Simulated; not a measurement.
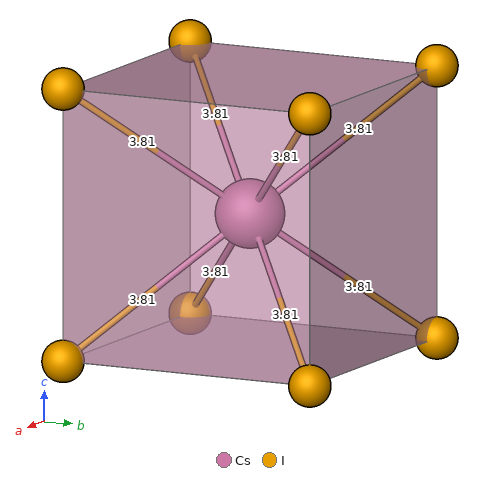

The CsI8 unit about Cs in CsI. Source: the end point of a relaxation with the program, DFT LDA, scalar-relativistic, plane waves, PAW.

CsI, space group Pm-3m (No. 221), a = 4.402 Å, b = 4.402 Å, c = 4.402 Å, α = 90.00°, β = 90.00°, γ = 90.00°

```tsv
site	Wyckoff	x	y	z
Cs	1a	0.0000	0.0000	0.0000
I	1b	0.5000	0.5000	0.5000
```

Compute the usual distortion measures of this polyhedron.

Answer. It is closest to the cube.

```json
{"measure": "mean bond length", "value": "3.812 Å"}
{"measure": "bond-length distortion index (Baur)", "value": "0.000"}
{"measure": "effective coordination number (Hoppe)", "value": "8.00"}
{"measure": "shape measure against the cube", "value": "0.00"}
{"measure": "shape measure against the hexagonal bipyramid", "value": "8.39"}
{"measure": "centre off the ligands' centroid by", "value": "0.00 Å"}
{"measure": "polyhedral volume", "value": "85.29 Å³"}
```

Time and hardware: the LDA cell relaxation behind this (2 atoms in its input) took 5 s of wall time on one thread of Intel Xeon Platinum 8259CL (Skylake/Cascade Lake), with a peak memory of 0.41 GiB. The host was shared, so the time is rough. The program was a development build.
